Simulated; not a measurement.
# VO$_{2}$: what the fields show

```yaml
crystal:
  lattice:
    - [-4.58181, 0.00000, -0.07261]
    - [0.07220, 0.00000, -4.58432]
    - [0.00000, -2.83833, 0.00000]
  atoms:
    - { symbol: V, position: [0.00000, 0.00000, 0.00000] }
    - { symbol: V, position: [0.50000, 0.50000, 0.50000] }
    - { symbol: O, position: [0.20018, 0.80019, 0.50000] }
    - { symbol: O, position: [0.79982, 0.19981, 0.50000] }
    - { symbol: O, position: [0.29981, 0.30019, 0.00000] }
    - { symbol: O, position: [0.70019, 0.69981, 0.00000] }
```

Space group P4₂/mnm (the run itself found P2/m); computed pressure about −8 GPa in this cell; spin-polarised.

All numbers below come from DFT PBEsol, scalar-relativistic, plane waves, PAW.

The density is the valence pseudo-density of a PAW calculation; it isn't the true density close to the nuclei.

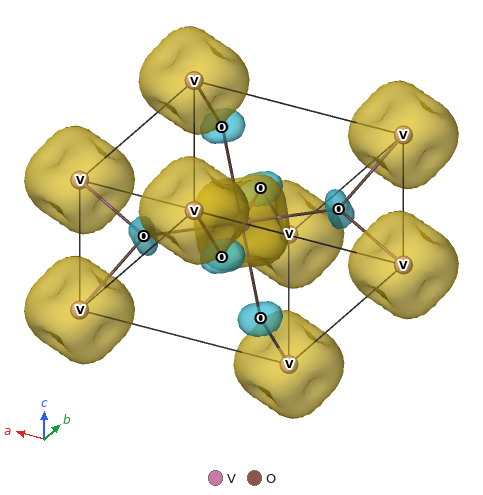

Figure 1. Isosurfaces of the magnetisation density (up minus down) at +0.06 (yellow) and −0.06 e/Å³ (cyan), seen at an oblique angle. Sticks mark near contacts.

**Where is the spin, and how is it ordered?**

The largest spin moments sit on V: +0.8 μB (×2) in one cell of 6 atoms: parallel main moments (a ferromagnetic arrangement) in this solution. The cell of the calculation (6 atoms) carries 2.0 μB of net spin moment.

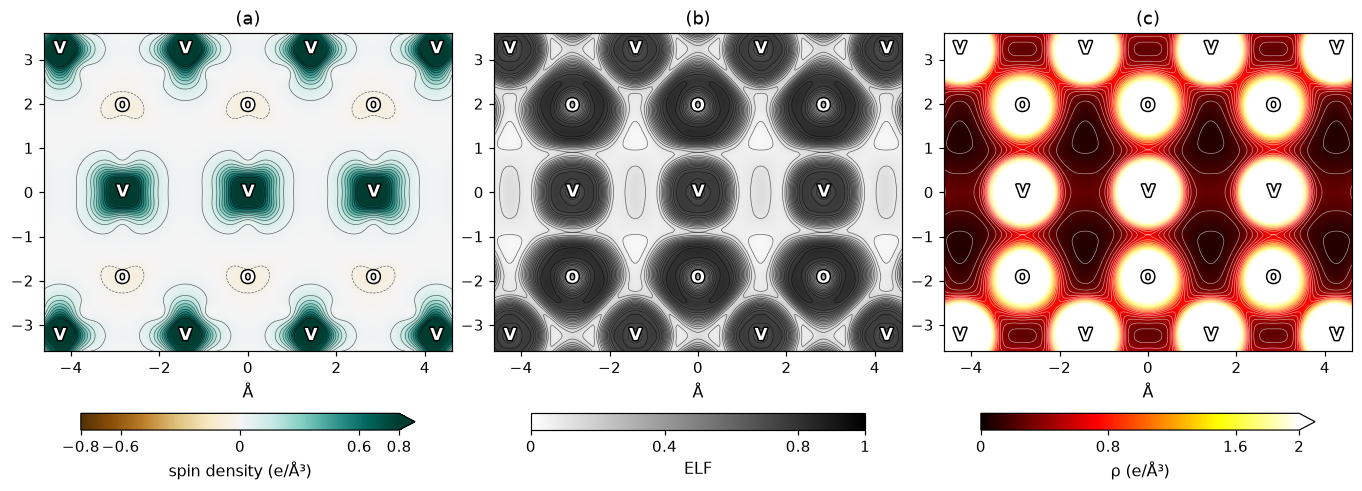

Figure 2. (a) spin density (up minus down); (b) ELF; (c) valence charge density (pseudo) on the (11̄0) plane of the conventional cell.

**Read the bonding off the picture.**

Atoms in the plane: V and O. V–O (1.94 Å): ρ is about 0.7 e/Å³ halfway; the ELF peaks at about 0.85 in the valence shell of O, 0.6 Å from its nucleus, and is about 0.20 at the midpoint; no shared electron pair shows on this line. Between the atoms the lowest density in this plane is 0.07 e/Å³. The features right at V lie inside the PAW spheres, where the map follows smoothed inner orbitals and isn't to be read closely.

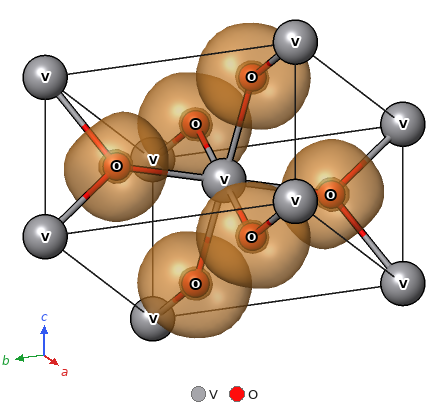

Figure 3. Isosurface of the ELF at 0.6 (orange), seen at an oblique angle. Only the valence region is drawn (cores and ρ < 0.01 e/Å³ removed). Sticks mark near contacts.

**Describe the localisation domains.**

The surface consists of four regions wrapped around O (the valence shell of each), counted in one cell of 6 atoms. Regions shared between cells count once. Profiles from the grid: V–O (1.92 Å): the ELF peaks at about 0.80 in the valence shell of O, 0.6 Å from its nucleus, and is about 0.20 at the midpoint; no shared electron pair shows on this line.

**How much charge does the calculation move between the atoms?**

Electrons move from V towards O. Bader charges: V +2.09 and O −1.05 e.

**Metal or insulator at this level of theory?**

It has no gap at the Fermi level in this calculation; for some compounds with open d or f shells that is a failure of the functional, or of the magnetic order tried, and not a property.

Cost: the PBEsol single point behind this (6 atoms in its input) took 2.5 min on 2 threads of Arm Neoverse V1, with a peak memory of 1.5 GiB. Launch command: `dft run input.yaml --threads 2 --pin off --max-ram 5120MiB --backend cpu --events-out ev --progress --plain --runs-dir out`. The host was shared, so the time is rough. The program was a development build.
